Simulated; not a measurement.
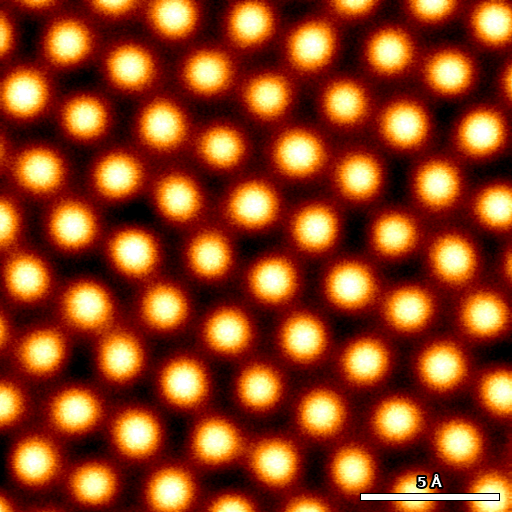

An image along [100] of one of the structures below (computed or model cells, partly hypothetical, each in its standard cell). Simulated as the projected potential of neutral atoms (B = 0.5 Å²) blurred by a 1.13 Å probe, the thin-sample limit of integrated differential phase contrast. Shot noise, a slight drift and the speckle of an amorphous layer were added.

A. Ti
Space group P6_3/mmc (No. 194). a = 2.864 Å, b = 2.864 Å, c = 4.540 Å, α = 90.00°, β = 90.00°, γ = 120.00°
```csv
atom,site,symmetry,x,y,z
Ti,2c,-6m2,0.3333,0.6667,0.2500
```

B. Ti
Space group Pm-3m (No. 221). a = 2.631 Å, b = 2.631 Å, c = 2.631 Å, α = 90.00°, β = 90.00°, γ = 90.00°
```tsv
atom	site	symmetry	x	y	z
Ti	1a	m-3m	0.0000	0.0000	0.0000
```

C. Ti
Space group P6/mmm (No. 191). a = 4.605 Å, b = 4.605 Å, c = 2.801 Å, α = 90.00°, β = 90.00°, γ = 120.00°
```
atom  site  symmetry       x       y       z
  Ti    1a     6/mmm  0.0000  0.0000  0.0000
  Ti    2d      -6m2  0.3333  0.6667  0.5000
```

D. Ti
Space group Im-3m (No. 229). a = 3.296 Å, b = 3.296 Å, c = 3.296 Å, α = 90.00°, β = 90.00°, γ = 90.00°
| atom | site | symmetry | x | y | z |
| --- | --- | --- | --- | --- | --- |
| Ti | 2a | m-3m | 0.0000 | 0.0000 | 0.0000 |

Q: Which structure was imaged?

A, Ti. Along [100] the projected cells are A 2.48 × 4.54 Å, 90°; B 2.63 × 2.63 Å, 90°; C 2.80 × 3.99 Å, 90°; D 2.33 × 2.33 Å, 90°. The image repeats as A does.

Structure A: coordinates from a relaxation with the program, DFT, LDA (PW92), plane waves (420 eV) with PAW, scalar-relativistic.

Cost: 4 timed runs behind this needed 8.8 to 72 s of wall time each, on 1 to 4 threads of Arm Neoverse V2 or Intel Xeon Platinum 8259CL (Skylake/Cascade Lake), where recorded. Launch command of the longest: `dft run input.yaml --threads 2 --pin off --max-ram 6144MiB --backend cpu --events-out ev --progress --plain --runs-dir out`. Some hosts were shared, so the times are rough. The program was a development build.
